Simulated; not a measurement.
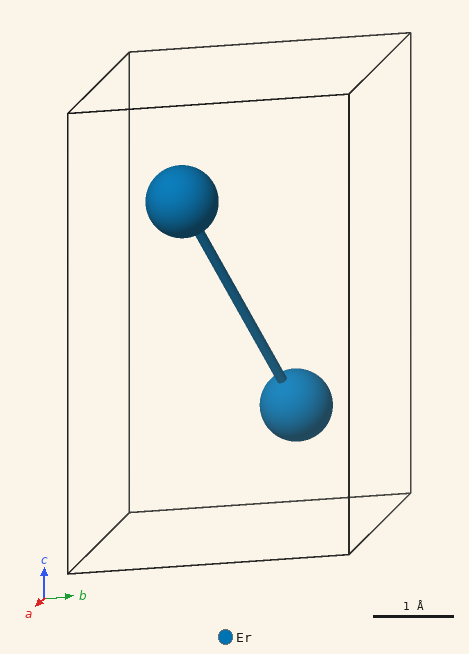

View slightly off an axis, drawn as a ball-and-stick model. The wireframe shows the conventional unit cell.

Treated as bonds: Er–Er up to 4.12 Å (cut-off distances).

How many atoms count towards one cell?

2 (erbium), counting shared atoms by their share.

What kind of lattice is this?

Primitive hexagonal.

Describe the bonded network.

The bonds build a three-dimensional framework.

Provenance: a structure as deposited in the Crystallography Open Database. What is shown is the relaxed result from the program, DFT, BLYP, plane waves (420 eV) with PAW, scalar-relativistic.

Cost: the BLYP relaxation behind this (2 atoms in its input) took 26 min on 4 threads (processor not recorded). The program was a development build.
